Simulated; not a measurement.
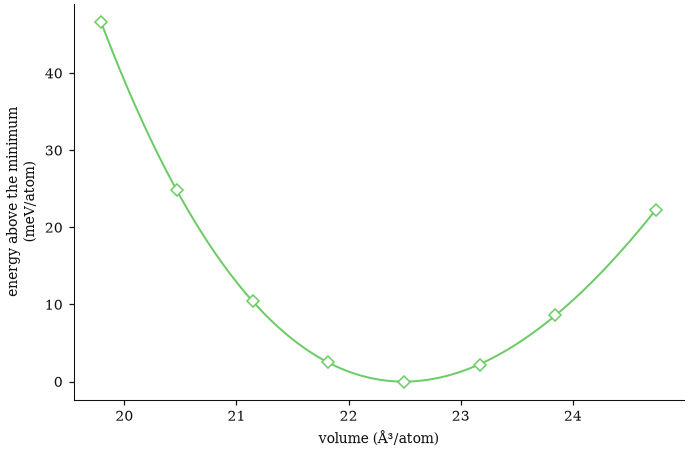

Plotted: energy above the minimum against volume.

Computed with an electronic-structure code: third-order Birch-Murnaghan fit to density functional energies at scaled volumes of the given relaxed cell, shape and atoms relaxed at each volume (as far as symmetry leaves them free); energies count from the fitted minimum; plane waves with PAW datasets, Γ-centred k mesh. Level: PBEsol, no spin polarisation.

For which of these solids was it computed?
A. Mg, P6_3/mmc (No. 194)
B. Zr₂AlC, P6_3/mmc (No. 194)
C. YIr₂, Fd-3m (No. 227)

Answer. A, Mg: energy above the minimum from 0.0 meV/atom to 46.6 meV/atom, V0 22.49 Å³/atom, B0 37.3 GPa. The others give: YIr₂, energy above the minimum from 0.0 meV/atom to 217.2 meV/atom, V0 17.53 Å³/atom, B0 217 GPa; Zr₂AlC, energy above the minimum from 0.0 meV/atom to 124.8 meV/atom, V0 17.01 Å³/atom, B0 131 GPa.

Cost: 24 of the runs behind this (inputs of 2 to 8 atoms) took 6.9 to 57 s of wall time each (median 10 s), on 1 to 2 threads of Arm Neoverse V1 or Arm Neoverse V2. The hosts were shared, and the program was a development build.
